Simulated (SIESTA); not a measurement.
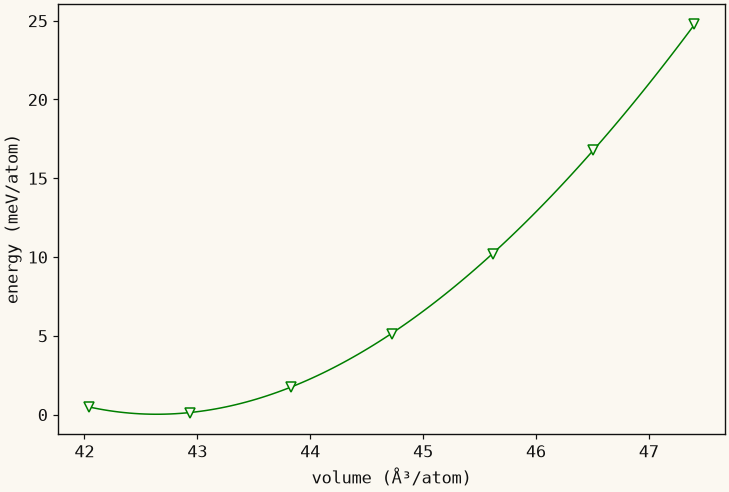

Plotted: energy against volume for Ca, space group P6_3/mmc (No. 194).

Structure:
```
CELL_PARAMETERS angstrom
3.98000 0.00000 0.00000
-1.99000 3.44678 0.00000
0.00000 0.00000 6.52000
ATOMIC_POSITIONS crystal
Ca 0.66667 0.33333 0.75000
Ca 0.33333 0.66667 0.25000
```

Computed with SIESTA 5.4.2: DFT in numerical atomic orbitals with pseudopotentials, no spin polarisation; energies at scaled volumes of the given cell, shape and fractions fixed, counted from the fit's minimum, third-order Birch-Murnaghan fit. Level: PBE.

```
         setting                                                                     value
          k mesh                                                                     8×8×4
     occupations                                                               Fermi–Dirac
  smearing width                                                                   0.05 eV
      potentials  PseudoDojo 0.4 standard, converted to PSML, two zetas on semicore shells
program settings                                             basis DZP, mesh cutoff 800 Ry
```

From this curve and the settings, what does the calculation give for the pressure at the same points?

The pressure falls from 0.25 GPa at volume 42.04 Å³/atom to −1.55 GPa at 47.40 Å³/atom, and changes sign near 42.64 Å³/atom.

| volume (Å³/atom) | pressure (GPa) |
| --- | --- |
| 42.04 | 0.25 |
| 42.93 | −0.12 |
| 43.83 | −0.45 |
| 44.72 | −0.76 |
| 45.62 | −1.05 |
| 46.51 | −1.31 |
| 47.40 | −1.55 |

Caveats: mulliken charges of long orbitals; the atomic fractions, and in a volume scan the shape, are frozen while scaling, which makes layered, chain and framework solids too stiff.

Time and hardware: the PBE equation of state behind this (2 atoms in its input) took 6.6 min on one thread of Intel Xeon at 2.7 GHz. The host was shared, so the time is rough.
